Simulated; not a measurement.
# CaTiO3: candidate structures, part 2 of 4

Aim: relax 2 candidate structures of CaTiO3 by the same steps and rank them by energy.

DFT PBEsol, scalar-relativistic, plane waves, PAW. Earlier steps stand in the parts before.

### 3 Relaxing cell and atoms (candidate A)

input.yaml reads:

```yaml
crystal:
  lattice:
    - [-2.68573015, 2.68573015, 3.89611961]
    - [2.68573015, -2.68573015, 3.89611961]
    - [2.68573015, 2.68573015, -3.89611961]
  atoms:
    - { symbol: Ca, position: [0.25, 0.75, 0.5] }
    - { symbol: Ca, position: [0.75, 0.25, 0.5] }
    - { symbol: Ti, position: [0.5, 0.5, 0.0] }
    - { symbol: Ti, position: [0.0, 0.0, 0.0] }
    - { symbol: O, position: [0.80869676, 0.30869676, 0.11739352] }
    - { symbol: O, position: [0.30869676, 0.19130324, 0.5] }
    - { symbol: O, position: [0.69130324, 0.80869676, 0.5] }
    - { symbol: O, position: [0.19130324, 0.69130324, 0.88260648] }
    - { symbol: O, position: [0.75, 0.75, 0.0] }
    - { symbol: O, position: [0.25, 0.25, 0.0] }
basis:
  ecutwfc: 420
kpoints:
  mp_grid: { grid: [8, 8, 8] }
hamiltonian:
  xc: pbesol
scf:
  occupations: { method: gaussian, width: 0.02 }
output:
  forces: true
  stress: true
  eigenvalues: true
relax:
  adjacent_minimum: "off"
  f_tol: 0.01
  max_steps: 80
  cell: { stress_tol: 0.05 }
```

On the command line:

```
$ dft run input.yaml --threads 1 --pin off --max-ram 2560MiB --backend cpu --events-out ev --progress --plain --runs-dir out
```

Standard output:

```text
Warning: RAYON_NUM_THREADS=1 ignored (pool sized by the plan → 1); use --threads N
Engine: dft, aarch64-unknown-linux-gnu
Pseudopotentials: kind: paw
Pseudopotential: Ca, paw, valence charge 10, recommended cutoff 420 eV (normal), Ca.paw
Pseudopotential: Ti, paw, valence charge 12, recommended cutoff 420 eV (normal), Ti.paw
Pseudopotential: O, paw, valence charge 6, recommended cutoff 420 eV (normal), O.paw
Functional definition: PBEsol
  exchange = pbesol_x
  correlation = pbesol_c
Crystal: 10 atoms, lattice volume = 112.413 Å³
Basis set: ecut = 420 eV, 2173 PW (Γ), exchange–correlation on 80×80×80 points (8 copies of the dense FFT grid, shifted against one another)
Bands: 50, of which v1, the nominal top of the filled ones, is band 40 counted from 1 (39 counted from 0)
Symmetry: 16 space group operations
Space group: I4/mcm (ITA 140), of the structure as read, at distance tolerance 4.8e-5 Å
k-points: 59 of 512
Non-local potential: Ca, projectors of the file, l = 0: 3, l = 1: 2, l = 2: 2
Non-local potential: Ti, projectors of the file, l = 0: 3, l = 1: 2, l = 2: 3, l = 3: 1
Non-local potential: O, projectors of the file, l = 0: 2, l = 1: 2, l = 2: 1
PAW form: soft (Blöchl's): semilocal exchange-correlation on the pseudo side does not see the compensation charge
PAW frozen core: Ca, regenerated for the run's functional, and the local potential with it (the file was generated under x = pbe(κ = 0.804, μ = 0.2195149727645171), c = pbe(β = 0.06672455060314922))
PAW frozen core: Ti, regenerated for the run's functional, and the local potential with it (the file was generated under x = pbe(κ = 0.804, μ = 0.2195149727645171), c = pbe(β = 0.06672455060314922))
PAW frozen core: O, regenerated for the run's functional, and the local potential with it (the file was generated under x = pbe(κ = 0.804, μ = 0.2195149727645171), c = pbe(β = 0.06672455060314922))
PAW one-centre angular grid: Ca, 110 points (default); XC on 64 Gauss nodes
PAW one-centre angular grid: Ti, 590 points (default); XC on 64 Gauss nodes
PAW one-centre angular grid: O, 110 points (default); XC on 64 Gauss nodes
Initial density: superposition of atomic densities (neutral atoms: chi_scale 0, normalization atom), corrected by the library's trained network
Initial wavefunctions: pseudopotential atomic-orbital guess
Functional: x = pbesol(κ = 0.804, μ = 0.12345679012345678), c = pbesol(β = 0.046)
SCF iter   1: F=—  HF=-11917.361738 eV  |F-HF|=—  |Δ(HF+E_count)|=         —  Δρ=1.79e-2  dr2=3.07e-1  ethr=1.77e-3  ⟨swp⟩=7.9  Hψ=13153  notcnv=0  defer=10
preconditioner: auto → Resta (q_TF=auto, 2.578 Å⁻¹)  ε∞=5.4  [insulator: Δε(μ)=2.122 eV  Ē_g=12.999 eV  σ=0.020 eV  W_gap=1.00  n_scr=26 (ndim 8)  ℏωp=27.1 eV  f_vac=0.001  D(μ)=0.00/eV (n_scr^D=0)  ε∞_Penn≈5.4]
SCF iter   2: F=—  HF=-11917.296785 eV  |F-HF|=—  |Δ(HF+E_count)|=   6.50e-2  Δρ=4.45e-3  dr2=2.48e-2  ethr=3.83e-4  ⟨swp⟩=2.1  Hψ=4842  notcnv=0  defer=220
SCF iter   3: F=—  HF=-11917.292953 eV  |F-HF|=—  |Δ(HF+E_count)|=   3.83e-3  Δρ=1.33e-3  dr2=1.93e-3  ethr=3.10e-5  ⟨swp⟩=2.0  Hψ=4147  notcnv=0  defer=220
SCF iter   4: F=—  HF=-11917.292788 eV  |F-HF|=—  |Δ(HF+E_count)|=   1.65e-4  Δρ=1.51e-4  dr2=1.59e-5  ethr=2.41e-6  ⟨swp⟩=2.1  Hψ=3473  notcnv=0  defer=220
SCF iter   5: F=—  HF=-11917.292798 eV  |F-HF|=—  |Δ(HF+E_count)|=   9.46e-6  Δρ=2.78e-5  dr2=6.96e-7  ethr=1.99e-8  ⟨swp⟩=2.0  Hψ=3884  notcnv=0  defer=220
SCF iter   6: F=—  HF=-11917.292798 eV  |F-HF|=—  |Δ(HF+E_count)|=   7.12e-7  Δρ=1.07e-5  dr2=1.12e-7  ethr=1.25e-10  ⟨swp⟩=11.6  Hψ=12992  notcnv=0
SCF iter   7: F=-11917.292798 eV  HF=-11917.292798 eV  |F-HF|=1.20e-9  |Δ(HF+E_count)|=   2.21e-8  Δρ=2.80e-6  dr2=7.56e-9  ethr=1.25e-10  ⟨swp⟩=4.0  Hψ=8770  notcnv=0
SCF 1 converged in 7 iterations: F = -11917.292798 eV  dr2 = 7.56e-9
relax step   1: F+E_penalty+E_count = -11917.29279832 eV  Δ(F+E_penalty+E_count) = +0.000e0 eV  max|allowed force component| = 1.777e-2 eV/Å  Δτ_max = 0.0000 Å  P = -2.937 GPa  Ω = 112.413 Å³  (7 SCF iters, dr2 threshold 1.00e-7 eV, accepted)
Crystal: 10 atoms, lattice volume = 110.819 Å³
Basis set: ecut = 420 eV, 2141 PW (Γ), exchange–correlation on 80×80×80 points (8 copies of the dense FFT grid, shifted against one another)
Initial density: handed on by an earlier stage of this run
Initial wavefunctions: those handed on with the density
iter 1 solved again at ethr=3.98e-6 eV; its pass at ethr=3.10e-3 eV (dr2=3.19e-3 eV) is discarded
SCF iter   1: F=—  HF=-11917.317353 eV  |F-HF|=—  |Δ(HF+E_count)|=         —  Δρ=1.90e-3  dr2=3.25e-3  ethr=3.98e-6  ⟨swp⟩=2.6  Hψ=15776  notcnv=0
preconditioner: auto → Resta (q_TF=auto, 2.584 Å⁻¹)  ε∞=5.3  [insulator: Δε(μ)=2.384 eV  Ē_g=13.180 eV  σ=0.020 eV  W_gap=1.00  n_scr=26 (ndim 8)  ℏωp=27.3 eV  f_vac=0.000  D(μ)=0.00/eV (n_scr^D=0)  ε∞_Penn≈5.3]
SCF iter   2: F=—  HF=-11917.316807 eV  |F-HF|=—  |Δ(HF+E_count)|=   5.46e-4  Δρ=7.77e-4  dr2=6.76e-4  ethr=3.98e-6  ⟨swp⟩=2.7  Hψ=4359  notcnv=0
SCF iter   3: F=—  HF=-11917.316708 eV  |F-HF|=—  |Δ(HF+E_count)|=   9.91e-5  Δρ=2.28e-4  dr2=6.70e-5  ethr=8.45e-7  ⟨swp⟩=2.9  Hψ=4908  notcnv=0
SCF iter   4: F=—  HF=-11917.316705 eV  |F-HF|=—  |Δ(HF+E_count)|=   2.88e-6  Δρ=4.25e-5  dr2=1.67e-6  ethr=8.37e-8  ⟨swp⟩=2.1  Hψ=4065  notcnv=0
iter 5 did not close the SCF: its close was put off for the readings that it lacked (scf_convergence_deferred on its scf_iter line)
SCF iter   5: F=-11917.316706 eV  HF=-11917.316706 eV  |F-HF|=2.90e-8  |Δ(HF+E_count)|=   7.11e-7  Δρ=1.01e-5  dr2=1.07e-7  ethr=2.09e-9  ⟨swp⟩=2.0  Hψ=4616  notcnv=0
SCF iter   6: F=-11917.316706 eV  HF=-11917.316706 eV  |F-HF|=7.44e-9  |Δ(HF+E_count)|=   5.67e-8  Δρ=3.84e-6  dr2=1.49e-8  ethr=1.34e-10  ⟨swp⟩=4.0  Hψ=9579  notcnv=0
SCF 2 converged in 6 iterations: F = -11917.316706 eV  dr2 = 1.49e-8
relax step   2: F+E_penalty+E_count = -11917.31670562 eV  Δ(F+E_penalty+E_count) = -2.391e-2 eV  max|allowed force component| = 8.866e-3 eV/Å  Δτ_max = 0.0113 Å  P = -0.351 GPa  Ω = 110.819 Å³  energy of the carried Pulay correction = +6.723e-3 eV  (6 SCF iters, dr2 threshold 1.00e-6 eV, accepted)
Crystal: 10 atoms, lattice volume = 110.585 Å³
iter 1 solved again at ethr=1.27e-7 eV; its pass at ethr=3.10e-3 eV (dr2=1.01e-4 eV) is discarded
SCF iter   1: F=—  HF=-11917.318049 eV  |F-HF|=—  |Δ(HF+E_count)|=         —  Δρ=3.18e-4  dr2=9.75e-5  ethr=1.27e-7  ⟨swp⟩=2.0  Hψ=12929  notcnv=0
preconditioner: auto → Resta (q_TF=auto, 2.585 Å⁻¹)  ε∞=5.3  [insulator: Δε(μ)=2.378 eV  Ē_g=13.177 eV  σ=0.020 eV  W_gap=1.00  n_scr=26 (ndim 8)  ℏωp=27.4 eV  f_vac=0.000  D(μ)=0.00/eV (n_scr^D=0)  ε∞_Penn≈5.3]
SCF iter   2: F=—  HF=-11917.318032 eV  |F-HF|=—  |Δ(HF+E_count)|=   1.68e-5  Δρ=1.48e-4  dr2=2.55e-5  ethr=1.22e-7  ⟨swp⟩=1.8  Hψ=3138  notcnv=0
SCF iter   3: F=—  HF=-11917.318028 eV  |F-HF|=—  |Δ(HF+E_count)|=   4.21e-6  Δρ=4.13e-5  dr2=2.14e-6  ethr=3.19e-8  ⟨swp⟩=2.6  Hψ=4824  notcnv=0
iter 4 did not close the SCF: its close was put off for the readings that it lacked (scf_convergence_deferred on its scf_iter line)
SCF iter   4: F=-11917.318027 eV  HF=-11917.318027 eV  |F-HF|=7.95e-9  |Δ(HF+E_count)|=   2.24e-7  Δρ=8.30e-6  dr2=6.23e-8  ethr=2.67e-9  ⟨swp⟩=2.0  Hψ=3968  notcnv=0
iter 5 did not close the SCF: its close was put off for the readings that it lacked (scf_convergence_deferred on its scf_iter line)
SCF iter   5: F=-11917.318027 eV  HF=-11917.318027 eV  |F-HF|=8.00e-10  |Δ(HF+E_count)|=   2.21e-8  Δρ=2.13e-6  dr2=5.16e-9  ethr=7.78e-11  ⟨swp⟩=2.0  Hψ=4395  notcnv=0
SCF iter   6: F=-11917.318027 eV  HF=-11917.318027 eV  |F-HF|=3.15e-10  |Δ(HF+E_count)|=   2.14e-9  Δρ=7.46e-7  dr2=5.84e-10  ethr=6.45e-12  ⟨swp⟩=1.6  Hψ=8150  notcnv=0
SCF 3 converged in 6 iterations: F = -11917.318027 eV  dr2 = 5.84e-10
relax step   3: F+E_penalty+E_count = -11917.31802744 eV  Δ(F+E_penalty+E_count) = -1.322e-3 eV  max|allowed force component| = 2.896e-3 eV/Å  Δτ_max = 0.0029 Å  P = +0.026 GPa  Ω = 110.585 Å³  energy of the carried Pulay correction = +7.718e-3 eV  (6 SCF iters, dr2 threshold 5.29e-7 eV, accepted)
[... 11 lines left out ...]
relax step   4: F+E_penalty+E_count = -11917.31108054 eV  Δ(F+E_penalty+E_count) = +6.947e-3 eV  max|allowed force component| = 2.992e-3 eV/Å  Δτ_max = 0.0000 Å  P = -0.090 GPa  Ω = 110.585 Å³  stress off target by 1.25e-1 GPa  SCF on the basis re-selected at this cell (its energy is not comparable with the rows above)  (6 SCF iters)
[... 12 lines left out ...]
relax step   5: F+E_penalty+E_count = -11917.31136563 eV  Δ(F+E_penalty+E_count) = -2.851e-4 eV  max|allowed force component| = 4.815e-4 eV/Å  Δτ_max = 0.0010 Å  P = +0.004 GPa  Ω = 110.524 Å³  energy of the carried Pulay correction = +2.593e-4 eV  (6 SCF iters, dr2 threshold 3.88e-8 eV, accepted)
iter 1 solved again at ethr=5.10e-8 eV; its pass at ethr=3.10e-3 eV (dr2=4.08e-5 eV) is discarded
SCF iter   1: F=—  HF=-11917.311105 eV  |F-HF|=—  |Δ(HF+E_count)|=         —  Δρ=5.13e-6  dr2=4.75e-9  ethr=5.10e-8  ⟨swp⟩=3.4  Hψ=20464  notcnv=0
eigensolver tolerance schedule: the retry pair's looser diagonalisation over-reported the residual by 8589.13 of it (diagonalisation noise at 0.16 of the residual, at the tolerance the schedule requests for it); recorded, not acted on — ethr = c·dr2/N_el stays at c = 1.0e-1
preconditioner: auto → Resta (q_TF=auto, 2.585 Å⁻¹)  ε∞=5.3  [insulator: Δε(μ)=2.377 eV  Ē_g=13.176 eV  σ=0.020 eV  W_gap=1.00  n_scr=26 (ndim 8)  ℏωp=27.4 eV  f_vac=0.000  D(μ)=0.00/eV (n_scr^D=0)  ε∞_Penn≈5.3]
SCF iter   2: F=—  HF=-11917.311102 eV  |F-HF|=—  |Δ(HF+E_count)|=   2.34e-6  Δρ=2.39e-6  dr2=8.44e-10  ethr=5.93e-12  ⟨swp⟩=3.0  Hψ=6169  notcnv=0
iter 3 did not close the SCF: its close was put off for the readings that it lacked (scf_convergence_deferred on its scf_iter line)
SCF iter   3: F=-11917.311102 eV  HF=-11917.311102 eV  |F-HF|=9.09e-11  |Δ(HF+E_count)|=   1.32e-9  Δρ=6.11e-7  dr2=6.41e-11  ethr=1.06e-12  ⟨swp⟩=2.8  Hψ=4447  notcnv=0
iter 4 did not close the SCF: its close was put off for the readings that it lacked (scf_convergence_deferred on its scf_iter line)
SCF iter   4: F=-11917.311102 eV  HF=-11917.311102 eV  |F-HF|=1.82e-12  |Δ(HF+E_count)|=  1.00e-10  Δρ=4.15e-8  dr2=1.65e-12  ethr=1.00e-12  ⟨swp⟩=1.0  Hψ=2950  notcnv=0
iter 5 did not close the SCF: its close was put off for the readings that it lacked (scf_convergence_deferred on its scf_iter line)
SCF iter   5: F=-11917.311102 eV  HF=-11917.311102 eV  |F-HF|=1.82e-12  |Δ(HF+E_count)|=  1.82e-12  Δρ=1.42e-8  dr2=3.40e-13  ethr=1.00e-12  ⟨swp⟩=1.0  Hψ=2950  notcnv=0
iter 6 did not close the SCF: its close was put off for the readings that it lacked (scf_convergence_deferred on its scf_iter line)
SCF iter   6: F=-11917.311102 eV  HF=-11917.311102 eV  |F-HF|=3.64e-12  |Δ(HF+E_count)|=  1.82e-12  Δρ=3.33e-9  dr2=1.31e-14  ethr=1.00e-12  ⟨swp⟩=1.0  Hψ=2950  notcnv=0
SCF iter   7: F=-11917.311102 eV  HF=-11917.311102 eV  |F-HF|=1.82e-12  |Δ(HF+E_count)|=    0.00e0  Δρ=9.61e-10  dr2=9.30e-16  ethr=1.00e-12  ⟨swp⟩=1.4  Hψ=6387  notcnv=0
SCF 6 converged in 7 iterations: F = -11917.311102 eV  dr2 = 9.30e-16
relax step   6: F+E_penalty+E_count = -11917.31110224 eV  Δ(F+E_penalty+E_count) = +2.634e-4 eV  max|allowed force component| = 4.823e-4 eV/Å  Δτ_max = 0.0000 Å  P = +0.002 GPa  Ω = 110.524 Å³  stress off target by 6.09e-3 GPa  SCF on the basis re-selected at this cell (its energy is not comparable with the rows above)  (7 SCF iters)
basis re-selected at this cell: Δ(F+E_penalty+E_count) = +2.634e-4 eV, ΔP = -0.002 GPa vs the last step (what re-selecting the basis moved, of the pressure what is left beyond the Pulay correction that the steps carried, after the strain that the cell walked since its last selection, with what the two solves' SCF thresholds leave and, on support functions, any second-order correction that the steps lacked; it is no measure of the basis error at this ecutwfc). This SCF's stress stands 6.09e-3 GPa from its target on what of the cell is left free (relax.cell.stress_tol is 5.00e-2 GPa) and its largest allowed force component is 4.82e-4 eV/Å (relax.f_tol is 1.00e-2 eV/Å): within both
SCF converged after 7 iterations
Free energy (F): -11917.311102 eV
Harris-Foulkes:  -11917.311102 eV  (|F-HF|=1.82e-12)
Internal energy: -11917.311102 eV  (E = F + TS)
E sigma→0 (E₀):  -11917.311102 eV
Fermi energy:    10.461602 eV
--- Per-component energies (eV) ---
  E_band       = -522.682634
  E_kinetic    = 2157.628681
  E_local      = -4700.367816  (includes V_loc(G=0)·N_el)
  E_nonlocal   = 425.195659
  E_hartree    = 1712.953652
  E_xc         = -909.738946
  E_vxc        = -1154.796213  (∫ρ·V_xc dr)
  E_paw        = -4627.233448  (= ΣΔE_a)
  E_vpaw       = -676.265231  (= ΣTr[D̂ρ^β])
  E_aug_tail   = 0.014982  (compensation charges beyond the density's cutoff)
  E_ewald      = -5976.491951
  E_core_change = 0.728085  (= ΣΔE_core)
  E_smearing   = -0.000000  (= −TS)
  E_closure    = -0.000000  (closes the sum)
  Σ components = -11917.311102   (vs F -11917.311102, Δ=0.00e0)
--- Forces (eV/Å), atoms counted from 1 ---
  atom   1  Ca    -0.00000000     0.00000000     0.00000000
  atom   2  Ca    -0.00000000    -0.00000000    -0.00000000
  atom   3  Ti    -0.00000000    -0.00000000    -0.00000000
  atom   4  Ti    -0.00000000    -0.00000000     0.00000000
  atom   5  O      0.00048230     0.00048230     0.00000000
  atom   6  O     -0.00048230     0.00048230    -0.00000000
  atom   7  O      0.00048230    -0.00048230     0.00000000
  atom   8  O     -0.00048230    -0.00048230     0.00000000
  atom   9  O      0.00000000     0.00000000    -0.00000000
  atom  10  O      0.00000000     0.00000000     0.00000000
  max |Σ_I F_I| component: 3.79e-18 eV/Å
--- Stress (GPa, compression-positive) ---
        0.006093       0.000000       0.000000
        0.000000       0.006093       0.000000
        0.000000      -0.000000      -0.006045
  P = ⅓ Tr σ = 0.0020 GPa (0.020 kbar)
--- Band table (eV; the first three rows and the last of 59) ---
  k-point 0: bands = ["-46.5013", "-46.4951", "-28.6602", "-28.6322", "-22.9922", "-22.9558", "-22.9558", "-22.9199", "-22.8710", "-22.8710", "-10.0252", "-9.8995", "-9.8995", "-9.8213", "-9.8213", "-9.7145", "-8.0040", "-6.9663", "-6.5901", "-6.5459", "-6.2954", "-6.2954", "4.9607", "5.1709", "5.2655", "5.2655", "5.3378", "5.3961", "6.4660", "6.6187", "6.6187", "8.0959", "8.4127", "8.4127", "8.4853", "9.0443", "9.1629", "9.1629", "9.2529", "9.2529", "11.6612", "11.6612", "11.7838", "13.2903", "14.0425", "14.0425", "14.1997", "14.5778", "14.9791", "15.0155"]
  k-point 1: bands = ["-46.5009", "-46.4954", "-28.6589", "-28.6335", "-22.9929", "-22.9566", "-22.9425", "-22.9192", "-22.8845", "-22.8704", "-10.0325", "-9.9165", "-9.8906", "-9.8782", "-9.8203", "-9.7122", "-7.8786", "-6.9431", "-6.5707", "-6.5185", "-6.4140", "-6.2739", "4.9738", "5.1671", "5.3079", "5.3399", "5.3853", "5.6454", "6.3889", "6.4693", "6.6521", "7.9165", "7.9406", "8.3002", "8.7271", "8.8817", "8.9344", "9.0278", "9.0917", "9.2369", "11.6553", "11.9329", "12.1069", "13.4284", "13.9240", "14.0281", "14.2952", "14.7011", "15.0400", "15.3378"]
  k-point 2: bands = ["-46.5001", "-46.4962", "-28.6558", "-28.6367", "-22.9948", "-22.9587", "-22.9177", "-22.9169", "-22.9101", "-22.8690", "-10.0611", "-10.0273", "-9.9562", "-9.8261", "-9.8183", "-9.7067", "-7.5782", "-6.8936", "-6.6860", "-6.5350", "-6.4533", "-6.2136", "4.9370", "4.9407", "5.2870", "5.5599", "5.7300", "6.0288", "6.3419", "6.4902", "6.8187", "7.4599", "7.5228", "7.8827", "7.9729", "8.6288", "8.8277", "8.8490", "8.9006", "9.2731", "11.6501", "12.5253", "12.7256", "13.3754", "13.6935", "13.9946", "14.4269", "15.1242", "15.5081", "16.1232"]
  k-point 58: bands = ["-46.4998", "-46.4966", "-28.6517", "-28.6409", "-22.9988", "-22.9603", "-22.9603", "-22.9117", "-22.8675", "-22.8675", "-10.2896", "-10.0026", "-10.0026", "-9.7728", "-9.7728", "-9.6782", "-7.3081", "-6.9217", "-6.8990", "-6.6270", "-6.1733", "-6.1733", "4.6553", "5.0288", "5.2439", "5.3529", "6.4517", "6.4517", "6.6191", "6.6191", "6.7998", "7.1347", "7.1347", "7.7455", "7.7544", "7.8020", "7.8020", "8.9012", "9.1693", "9.1693", "11.8886", "13.1193", "13.1193", "13.1729", "13.6618", "13.6618", "14.8342", "15.0239", "15.5826", "15.7870"]
--- Relaxed structure (4 steps of the walk, 4 accepted, 2 SCFs on fresh bases) ---
  F+E_penalty+E_count = -11917.31110224 eV   max|allowed force component| = 4.823e-4 eV/Å   (the final SCF, on the basis selected at the relaxed cell)
  cell:  # Å, volume = 110.5237 Å³
    - [-2.669414358349299, 2.669414358349299, 3.8776032083224017]
    - [2.669414358349299, -2.669414358349299, 3.8776032083224017]
    - [2.669414358349299, 2.669414358349299, -3.8776032083224017]
  atoms:
    - { symbol: Ca, position: [0.25, 0.7500000000000002, 0.5000000000000001] }
    - { symbol: Ca, position: [0.7500000000000002, 0.25, 0.5000000000000001] }
    - { symbol: Ti, position: [0.5000000000000001, 0.5000000000000001, -7.064573489818502e-20] }
    - { symbol: Ti, position: [-2.2202945253715448e-20, -4.844278964446976e-20, -7.064573489818518e-20] }
    - { symbol: O, position: [0.8107033733293553, 0.31070337332935527, 0.12140674665871029] }
    - { symbol: O, position: [0.3107033733293552, 0.1892966266706449, 0.5] }
    - { symbol: O, position: [0.6892966266706448, 0.8107033733293552, 0.5] }
    - { symbol: O, position: [0.18929662667064487, 0.6892966266706446, 0.8785932533412895] }
    - { symbol: O, position: [0.7500000000000001, 0.7500000000000001, -7.064573489818513e-20] }
    - { symbol: O, position: [0.25000000000000006, 0.25000000000000006, -7.064573489818518e-20] }
```

Run time: 98 s. Hardware: 1 thread of Arm Neoverse V2, shared host; peak memory 0.55 GiB.

The steps of the relaxation:

```csv
step,E - E(step 1) (eV/cell),largest force component (eV/Å),pressure (GPa),volume (Å³)
1,0.0000,0.0178,-2.94,112.41
2,-0.0239,0.0089,-0.35,110.82
3,-0.0252,0.0029,0.03,110.58
4,-0.0183,0.0030,-0.09,110.58
5,-0.0186,0.0005,0.00,110.52
6,-0.0183,0.0005,0.00,110.52
```

Step 1 is the start. Steps 4, 6 each repeat the geometry before them on a plane-wave basis chosen anew, so the energy can jump there without any move.

Lengths and angles in the start's conventional setting:

|  | before | after | change |
| --- | --- | --- | --- |
| a (Å) | 5.371 | 5.339 | -0.6 % |
| b (Å) | 5.371 | 5.339 | -0.6 % |
| c (Å) | 7.792 | 7.755 | -0.5 % |
| volume (Å³/atom) | 11.24 | 11.05 | -1.7 % |
| shortest distance (Å) | 1.948 | 1.939 | -0.5 % |
| space group (0.01 Å) | I4/mcm | I4/mcm | same |

Forces and stress were held to the start's 16 operations: a distortion of lower symmetry was not tested.

### 4 Candidate B: structure listed in a database for this formula (Pm-3m, No. 221)

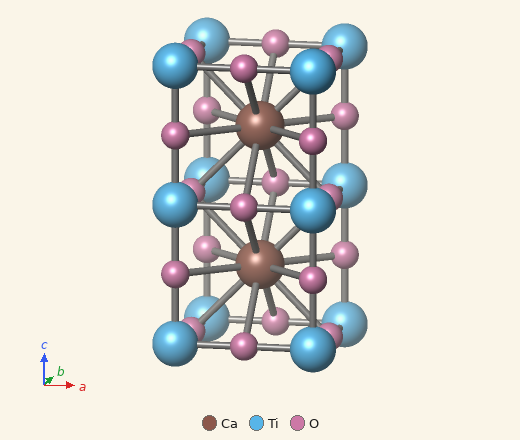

The start of candidate B, seen slightly off an axis (calcium brown, titanium blue, oxygen pink); 1×1×2 cells, with atoms on the faces drawn twice.

```
Ca Ti O
1.0
     3.88947    0.00000    0.00000
     0.00000    3.88947    0.00000
     0.00000    0.00000    3.88947
Ca Ti O
1 1 3
Cartesian
  1.9447 1.9447 1.9447
  0.0000 0.0000 0.0000
  0.0000 1.9447 0.0000
  0.0000 0.0000 1.9447
  1.9447 0.0000 0.0000
```

[end of part 2 of 4]
